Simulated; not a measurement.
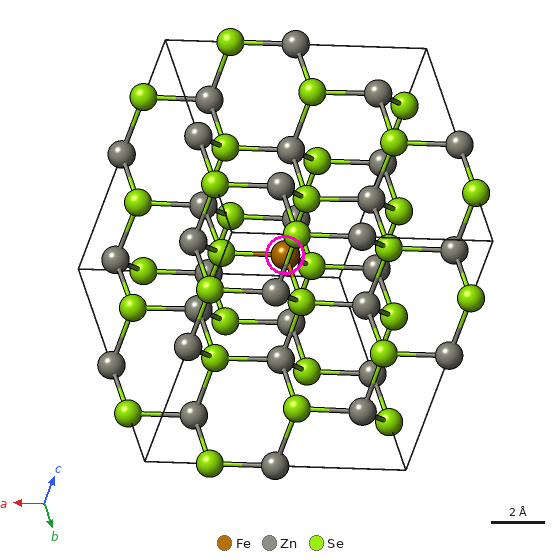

The structure above is drawn in ball-and-stick style and viewed from a general direction. One supercell is framed, with atoms on its boundary repeated. The host is ZnSe, in a cell of 32 sites, and the cell carries a charge of -1. A ring marks the defect's site.

**Which defect is modelled here, and what are its neighbours?**

Iron on a zinc site (a substitutional impurity). It is bonded to four Se in a tetrahedral arrangement at about 2.4 Å.

Results below were computed with DFT PBE, scalar-relativistic, plane waves, PAW; the settings were a basis cut at 420 eV, the zone sampled with 2×2×2 points, Gaussian smearing of 0.01 eV, collinear spins.

**Does the defective cell carry a moment?**

Yes, a net moment of 3.0 μB per cell in this solution.

The atoms were relaxed in the host's cell with DFT PBE, scalar-relativistic, plane waves, PAW.

Timing: the PBE relaxation behind this (32 atoms in its input) took 3.6 min of wall time on 4 threads of Arm Neoverse V2, with a peak memory of 4.3 GiB. The machine was shared, and the program was a development build.
